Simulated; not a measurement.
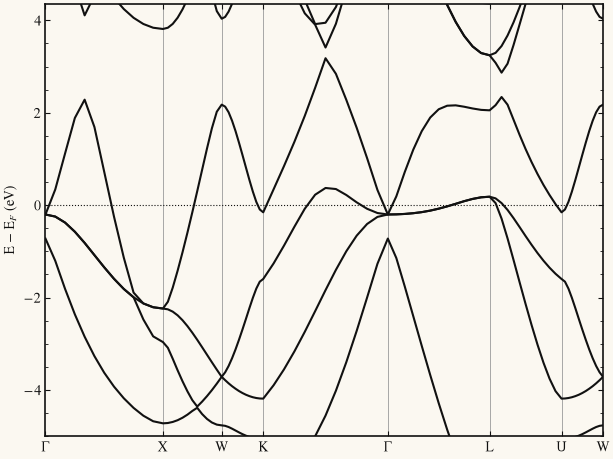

Band structure. Energies are counted from the Fermi level. The path runs straight from each named point to the next.

System: rocksalt InAs, space group Fm-3m, 2 atoms in the primitive cell.

```cif
data_structure
_symmetry_space_group_name_H-M 'Fm-3m'
_symmetry_Int_Tables_number 225
_cell_length_a 5.7546
_cell_length_b 5.7546
_cell_length_c 5.7546
_cell_angle_alpha 90.000
_cell_angle_beta 90.000
_cell_angle_gamma 90.000
_cell_volume 190.57
loop_
_atom_site_label
_atom_site_type_symbol
_atom_site_symmetry_multiplicity
_atom_site_Wyckoff_symbol
_atom_site_fract_x
_atom_site_fract_y
_atom_site_fract_z
_atom_site_occupancy
In1 In 4 b 0.50000 0.00000 0.00000 1
As1 As 4 a 0.00000 0.00000 0.00000 1
```

Level of theory: PBEsol, all-electron LAPW, no spin polarisation, no spin-orbit coupling, 8×8×8 k mesh, Fermi-Dirac smearing of 0.05 eV.

Question: Metal, semiconductor or insulator?

Answer: A metal: 3 bands cross the Fermi level along this path.

Question: Which levels at W lie nearest to the Fermi level?

Answer: At W the nearest levels lie 3.72 eV below and 2.17 eV above the Fermi level.

Spin-orbit coupling is left out, which matters for In and As. The cell is at −3 GPa in this functional. The usual form of InAs is zincblende. Bands are joined in order of energy, so crossings between the computed points show as kinks or gaps.

Cost: the PBEsol band structure behind this (2 atoms in its input) took 16 s (wall time) on one thread of Arm Neoverse V1, with a peak memory of 0.29 GiB. The command was `dft run input.yaml --threads 1 --pin off --max-ram 3072MiB --backend cpu --events-out ev --progress --plain --runs-dir out`. The host was shared, so the time is rough. The program was a development build.
